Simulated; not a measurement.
# N: what the fields show

```yaml
crystal:
  lattice:
    - [2.31291, -4.00607, 0.00000]
    - [2.31291, 4.00607, 0.00000]
    - [0.00000, 0.00000, 14.32250]
  atoms:
    - { symbol: N, position: [0.66667, 0.33333, 0.40554] }
    - { symbol: N, position: [0.66667, 0.33333, 0.91602] }
    - { symbol: N, position: [0.66667, 0.33333, 0.32875] }
    - { symbol: N, position: [0.66667, 0.33333, 0.83922] }
    - { symbol: N, position: [0.33333, 0.66667, 0.67125] }
    - { symbol: N, position: [0.33333, 0.66667, 0.16078] }
    - { symbol: N, position: [0.33333, 0.66667, 0.59446] }
    - { symbol: N, position: [0.33333, 0.66667, 0.08398] }
```

Space group P-3m1; a cell that goes back to a database of computed crystals (as listed there, or changed since), not necessarily the ambient phase.

These are results of an electronic-structure code, DFT PBEsol, scalar-relativistic, plane waves, PAW, not measurements.

The density is the valence pseudo-density of a PAW calculation; it isn't the true density close to the nuclei.

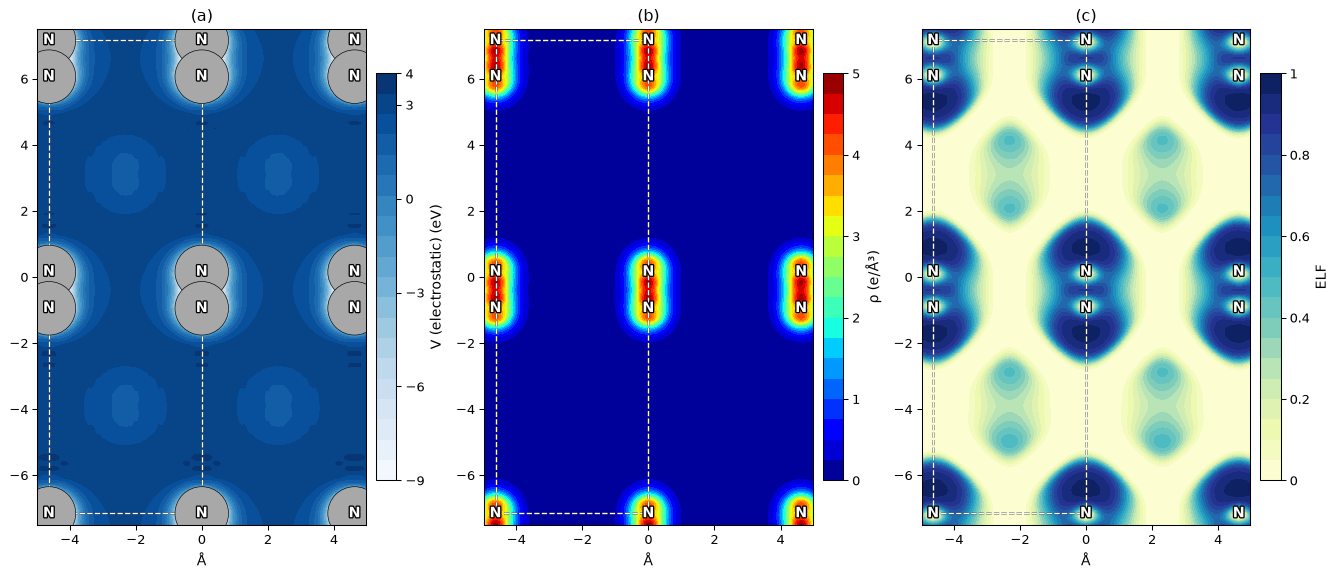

Figure 1. (a) electrostatic potential energy of an electron; (b) valence electron density; (c) ELF on the (010) plane of the conventional cell. Grey discs cover the atomic cores in the potential map.

### Read the bonding off the picture.

The section cuts through N sites.
N–N (1.10 Å): ρ at the midpoint is about 4.6 e/Å³; the ELF peaks at about 0.85 between the atoms (inside overlapping PAW spheres, so only a guide); a multiple bond.
The density dies away to nearly zero in the voids.
The ELF also peaks beside N, away from the bonds: lone-pair regions.
Outside the cores the potential energy rises away from the atoms and is highest about 1.3 Å from the nearest atoms; its zero is arbitrary.

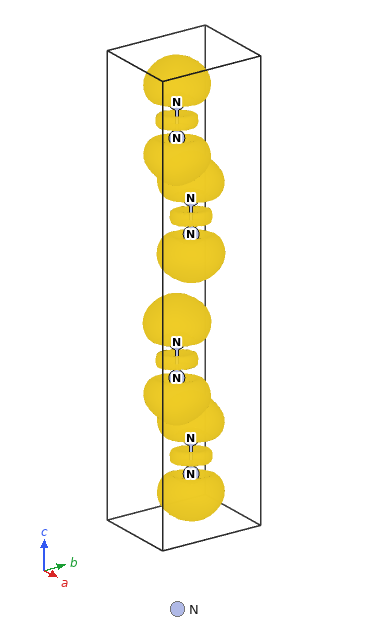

Figure 2. Isosurface of the electron localisation function at 0.75 (yellow), seen slightly off an axis. Only the valence region is drawn (cores and ρ < 0.01 e/Å³ removed). Sticks mark near contacts.

### Describe the localisation domains.

The surface consists of four regions between bonded N–N atoms (shared pairs) and eight lobes on N, pointing away from the bonds (lone pairs), counted in one cell of 8 atoms. Any copies at cell faces, edges or corners count once.

### Does the calculation give a band gap?

It is gapped, with a Kohn–Sham gap of 7.4 eV on the k-point mesh (the band edges may lie off the mesh, which would make the gap smaller).

Cost: the PBEsol single point behind this (8 atoms in its input) took 4.4 s (wall time) on 2 threads of Intel Xeon Platinum 8375C (Ice Lake), with a peak memory of 0.62 GiB. The command was `dft run input.yaml --threads 2 --pin off --max-ram 4096MiB --backend cpu --events-out ev --progress --plain --runs-dir out`. The host was shared, and the program was a development build.
